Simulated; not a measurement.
**Single-point calculation of AlN**

System: AlN (P6₃/mmc, 12 atoms in the cell).
Method: DFT r2SCAN, scalar-relativistic, plane waves, PAW, no spin polarisation.

The structure derives from a Materials Project entry. It belongs to a series of runs on one base structure; here: band edges sought over the zone. Figures and captions count atoms from 1; the log counts them from 0 in places.

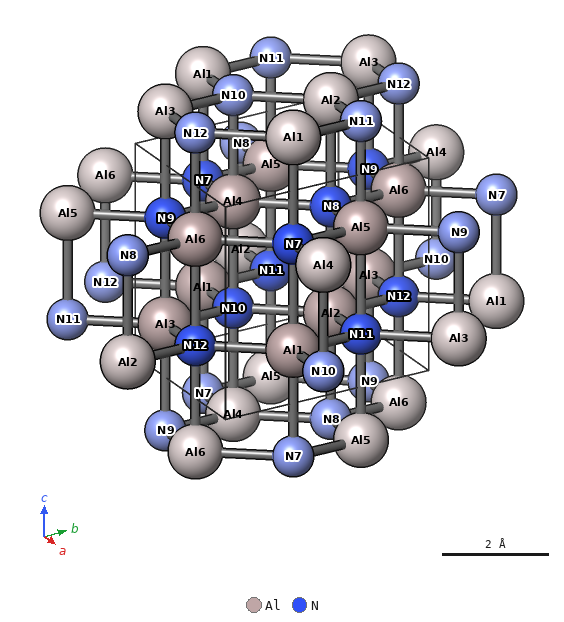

The structure (ball-and-stick view of the cell of the calculation, seen slightly off an axis; neighbours outside the cell are drawn fainter; atoms are numbered from 1 in the order of the input). An atom can appear more than once, as a periodic image. Near neighbours in the periodic cell (some may lie outside the picture): Al has 5 N at 1.90 to 2.07 Å; N has 5 Al at 1.90 to 2.07 Å.

**Key numbers**

```json
{"quantity": "outcome", "value": "converged"}
{"quantity": "space group (tolerance 0.01 Å)", "value": "P6₃/mmc (194)"}
{"quantity": "electrons treated", "value": "48"}
{"quantity": "free energy", "value": "−5569.5654 eV"}
{"quantity": "Fermi energy", "value": "11.103 eV"}
{"quantity": "gap on the k-point mesh", "value": "4.03 eV"}
{"quantity": "gap on the band path", "value": "4.03 eV"}
{"quantity": "pressure", "value": "0.02 GPa"}
{"quantity": "largest force (length of the vector)", "value": "under 0.001 eV/Å"}
{"quantity": "hardware", "value": "2 threads of Intel Xeon @ 2.50GHz (Skylake/Cascade Lake), 189 GiB of memory available, shared host"}
{"quantity": "wall time", "value": "20 s (CPU time 38 s)"}
{"quantity": "peak memory", "value": "0.72 GiB"}
```

**The input**
```yaml
crystal:
  lattice:
    - [4.9382215584, -2.8510835461, 0.0]
    - [0.0, 5.7021670922, 0.0]
    - [0.0, 0.0, 4.1371782741]
  atoms:
    - { symbol: Al, position: [0.0, 0.3333333333, 0.25] }
    - { symbol: Al, position: [0.6666666667, 0.6666666667, 0.25] }
    - { symbol: Al, position: [0.3333333333, 1.0, 0.25] }
    - { symbol: Al, position: [0.3333333333, 0.3333333333, 0.75] }
    - { symbol: Al, position: [0.0, 0.6666666667, 0.75] }
    - { symbol: Al, position: [0.6666666667, 1.0, 0.75] }
    - { symbol: "N", position: [0.0, 0.3333333333, 0.75] }
    - { symbol: "N", position: [0.6666666667, 0.6666666667, 0.75] }
    - { symbol: "N", position: [0.3333333333, 1.0, 0.75] }
    - { symbol: "N", position: [0.3333333333, 0.3333333333, 0.25] }
    - { symbol: "N", position: [0.0, 0.6666666667, 0.25] }
    - { symbol: "N", position: [0.6666666667, 1.0, 0.25] }
basis:
  ecutwfc: 500
kpoints:
  mp_grid: { grid: [6, 6, 4] }
  band_path: { path: [VBM, CBM], npoints: 2 }
hamiltonian:
  xc: r2scan
scf:
  occupations: { method: gaussian, width: 0.02 }
output:
  forces: true
  stress: true
  eigenvalues: true
checkpoint:
  read: start.run
  write: ck
  compress: false
  write_wavefunctions: false
  write_every: 100000
```

Command:
```bash
dft run input.yaml --threads 2 --pin off --max-ram 5120MiB --backend cpu --events-out ev --progress --plain --runs-dir out
```

**Output**
```
Engine: dft, x86_64-unknown-linux-gnu
Pseudopotentials: kind: paw
Pseudopotential: Al, paw, valence charge 3, recommended cutoff 500 eV (meta_gga), Al.paw
Pseudopotential: N, paw, valence charge 5, recommended cutoff 500 eV (meta_gga), N.paw
Functional definition: r2SCAN
  parameter k0 = 0.174
  parameter k1 = 0.065
  parameter a1 = 4.9479
  exchange = r2scan_x(k0 = k0, k1 = k1, a1 = a1)
  correlation = r2scan_c
Crystal: 12 atoms, lattice volume = 116.497 Å³
Basis set: ecut = 500 eV, 2979 PW (Γ), exchange–correlation on 180×180×128 points (64 copies of the dense FFT grid, shifted against one another)
Bands: 36, of which v1, the nominal top of the filled ones, is band 24 counted from 1 (23 counted from 0)
Symmetry: 72 space group operations
Space group: P63/mmc (ITA 194), of the structure as read, at distance tolerance 4.9e-5 Å
k-points: 21 of 144
Non-local potential: Al, projectors of the file, l = 0: 2, l = 1: 2, l = 2: 1
Non-local potential: N, projectors of the file, l = 0: 2, l = 1: 2, l = 2: 1
PAW form: soft (Blöchl's): semilocal exchange-correlation on the pseudo side does not see the compensation charge
PAW frozen core: Al, regenerated for the run's functional (the file was generated under x = pbe(κ = 0.804, μ = 0.2195149727645171), c = pbe(β = 0.06672455060314922))
PAW frozen core: N, regenerated for the run's functional (the file was generated under x = pbe(κ = 0.804, μ = 0.2195149727645171), c = pbe(β = 0.06672455060314922))
PAW one-centre angular grid: Al, 302 points (default); XC on 160 Gauss nodes
PAW one-centre angular grid: N, 302 points (default); XC on 160 Gauss nodes
Initial density: read from a saved state, or passed on in memory by an earlier SCF of this step, an earlier step, the calling program or the single point that the run made first
Initial wavefunctions: pseudopotential atomic-orbital guess
Functional: x = r2scan, c = r2scan; τ floored in thin density (d = 2e-4 eV/Å³)
iter 1 solved again at ethr=1.11e-8 eV; its pass at ethr=3.10e-3 eV (dr2=5.34e-6 eV) is discarded
SCF iter   1: F=—  HF=-5569.565394 eV  |F-HF|=—  |Δ(HF+E_count)|=         —  Δρ=1.94e-7  dr2=2.73e-11  dr2_τ=2.57e-12  ethr=1.11e-8  ⟨swp⟩=4.0  Hψ=6199  notcnv=0
eigensolver tolerance schedule: the retry pair's looser diagonalisation over-reported the residual by 195878.49 of it (diagonalisation noise at 2.36 of the residual, at the tolerance the schedule requests for it); recorded, not acted on — ethr = c·dr2/N_el stays at c = 1.0e-1
preconditioner: auto → Resta (q_TF=auto, 2.353 Å⁻¹)  ε∞=3.6  [insulator: Δε(μ)=4.030 eV  Ē_g=14.779 eV  σ=0.020 eV  W_gap=1.00  n_scr=26 (ndim 8)  ℏωp=23.8 eV  f_vac=0.000  D(μ)=0.00/eV (n_scr^D=0)  ε∞_Penn≈3.6]
SCF iter   2: F=-5569.565394 eV  HF=-5569.565394 eV  |F-HF|=8.19e-12  |Δ(HF+E_count)|=   5.84e-7  Δρ=1.23e-7  dr2=1.51e-11  dr2_τ=8.25e-13  ethr=1.00e-12  ⟨swp⟩=9.6  Hψ=2802  notcnv=0
SCF 1 converged in 2 iterations: F = -5569.565394 eV  dr2 = 1.51e-11
  greatest PAW one-centre occupation: 0.795 electrons in one spin orbital (limit 2), on the N atom at site 11 (counted from 0), in its partial waves of l = 0
NSCF: frozen V_eff on 28 k-points
NSCF: frozen V_eff on 28 k-points
NSCF: frozen V_eff on 12 k-points
NSCF: frozen V_eff on 3 k-points
NSCF: frozen V_eff on 3 k-points
NSCF: frozen V_eff on 3 k-points
NSCF: frozen V_eff on 3 k-points
NSCF: frozen V_eff on 3 k-points
NSCF: frozen V_eff on 3 k-points
SCF converged after 2 iterations
Free energy (F): -5569.565394 eV
Harris-Foulkes:  -5569.565394 eV  (|F-HF|=8.19e-12)
Internal energy: -5569.565394 eV  (E = F + TS)
E sigma→0 (E₀):  -5569.565394 eV
Fermi energy:    11.103366 eV
--- Per-component energies (eV) ---
  E_band       = 108.305770
  E_kinetic    = 974.529786
  E_local      = -1294.396515  (includes V_loc(G=0)·N_el)
  E_nonlocal   = 322.071762
  E_hartree    = 464.320245
  E_xc         = -596.948569
  E_vxc        = -721.095054  (∫ρ·V_xc dr)
  E_paw        = -3613.853377  (= ΣΔE_a)
  E_vpaw       = -140.314231  (= ΣTr[D̂ρ^β])
  E_aug_tail   = 0.000119  (compensation charges beyond the density's cutoff)
  E_vtau       = 38.869417  (kinetic-family band-sum trace: ∫τ·v_τ [+ j·A + Jᵃ·Aᵃ] dr)
  E_ewald      = -1824.750809
  E_core_change = -0.538036  (= ΣΔE_core)
  E_smearing   = -0.000000  (= −TS)
  E_closure    = -0.000000  (closes the sum)
  Σ components = -5569.565394   (vs F -5569.565394, Δ=0.00e0)
--- Forces (eV/Å), atoms counted from 1 ---
  atom   1  Al     0.00000000     0.00000000    -0.00000000
  atom   2  Al     0.00000000     0.00000000    -0.00000000
  atom   3  Al     0.00000000     0.00000000    -0.00000000
  atom   4  Al    -0.00000000    -0.00000000     0.00000000
  atom   5  Al    -0.00000000    -0.00000000    -0.00000000
  atom   6  Al    -0.00000000    -0.00000000    -0.00000000
  atom   7  N      0.00000000     0.00000000    -0.00000000
  atom   8  N      0.00000000     0.00000000    -0.00000000
  atom   9  N      0.00000000     0.00000000    -0.00000000
  atom  10  N     -0.00000000    -0.00000000    -0.00000000
  atom  11  N     -0.00000000     0.00000000    -0.00000000
  atom  12  N     -0.00000000    -0.00000000     0.00000000
  max |Σ_I F_I| component: 8.96e-18 eV/Å
--- Stress (GPa, compression-positive) ---
        0.031620       0.000000       0.000000
       -0.000000       0.031620      -0.000000
        0.000000      -0.000000       0.007713
  P = ⅓ Tr σ = 0.0237 GPa (0.237 kbar)
--- Band table (eV; the first three rows and the last of 21) ---
  k-point 0: bands = ["-8.7291", "-6.1477", "-6.1477", "-6.1477", "-6.1477", "-4.9730", "1.9188", "2.1123", "2.1123", "4.4928", "4.4928", "4.4928", "4.4928", "5.1483", "5.1483", "5.1483", "5.1483", "5.6166", "5.6166", "6.5006", "6.5006", "7.3809", "7.3809", "9.0883", "13.1184", "14.4848", "14.9149", "14.9149", "15.9266", "15.9266", "18.2575", "18.2575", "19.0985", "19.0985", "19.0985", "19.0985"]
  k-point 1: bands = ["-8.3343", "-6.0471", "-6.0471", "-6.0471", "-6.0471", "-5.7888", "2.5396", "2.5396", "2.8059", "2.8059", "2.8059", "2.8059", "2.9807", "5.4689", "5.4689", "5.8526", "5.8526", "7.1035", "7.1035", "7.1119", "7.1119", "7.1119", "7.1119", "7.6650", "14.2236", "15.1040", "16.0955", "16.0955", "16.1996", "16.1996", "17.9242", "17.9242", "18.8253", "18.8253", "18.8253", "18.8253"]
  k-point 2: bands = ["-7.2372", "-7.2372", "-5.9402", "-5.9402", "-5.9402", "-5.9402", "2.0139", "2.0139", "2.0139", "2.0139", "3.7610", "3.7610", "3.7610", "3.7610", "5.2224", "5.2224", "6.4559", "6.4559", "6.4559", "6.4559", "8.2270", "8.2270", "8.2270", "8.2270", "15.5643", "15.5643", "16.7236", "16.7236", "16.7236", "16.7236", "18.1747", "18.1747", "18.1747", "18.1747", "18.3841", "18.3841"]
  k-point 20: bands = ["-6.4332", "-6.4332", "-6.4332", "-6.4332", "-6.4332", "-6.4332", "2.3665", "2.3665", "2.3665", "2.3665", "2.3665", "2.3665", "5.8608", "5.8608", "5.8608", "5.8608", "5.8608", "5.8608", "7.2204", "7.2204", "7.2204", "7.2204", "7.2204", "7.2204", "15.0035", "15.0035", "15.0035", "15.0035", "15.0035", "15.0035", "19.8894", "19.8894", "19.8894", "19.8894", "19.8894", "19.8894"]
```

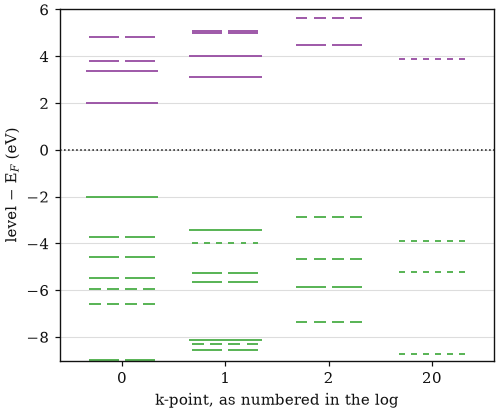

Kohn–Sham levels near the Fermi level (dotted) at the few k-points that the log prints; levels within 0.02 eV of each other stand side by side. Among these points the highest filled and lowest empty levels are 4.03 eV apart, which is the gap on the mesh.
